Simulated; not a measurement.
Convergence test: the k-point mesh is varied and all else is held.
The run: YbS (Fm-3m, 2 atoms in the cell), by DFT, PBE, all-electron LAPW, scalar-relativistic; cutoff 265.12 eV, Fermi–Dirac smearing of 0.08 eV.
ΔE is the free energy less its value at the densest setting, 14×14×14.
Dashed lines or grey bands mark the tolerance: 1 meV/atom and 0.1 GPa.
On logarithmic panels, open markers lie below the reference value and filled ones above.
Values: 3×3×3, 5×5×5, 8×8×8 and 14×14×14.

> How do the results converge (to 1 meV/atom and 0.1 GPa)?

The free energy is within 1 meV/atom of the densest setting's value from 8×8×8 on. It is off by 45 meV/atom at 3×3×3 and 4.3 meV/atom at 5×5×5. The pressure is within 0.1 GPa of the densest setting's value from 5×5×5 on. It is −2.53 GPa at 3×3×3 and −2.78 GPa at 14×14×14.

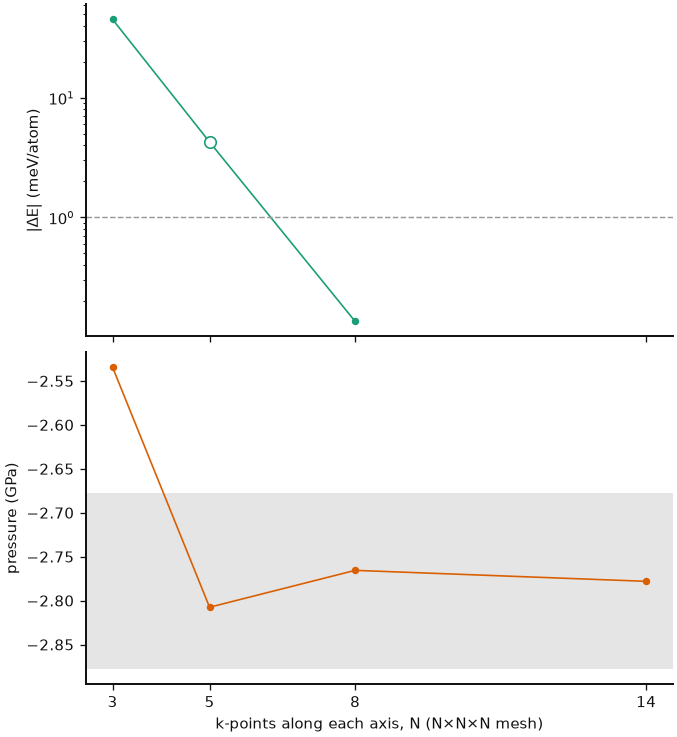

Time and hardware: 4 timed runs behind this (inputs of 2 atoms) needed 3.1 to 27 s of wall time each, on one thread (processor not recorded). The program was a development build.
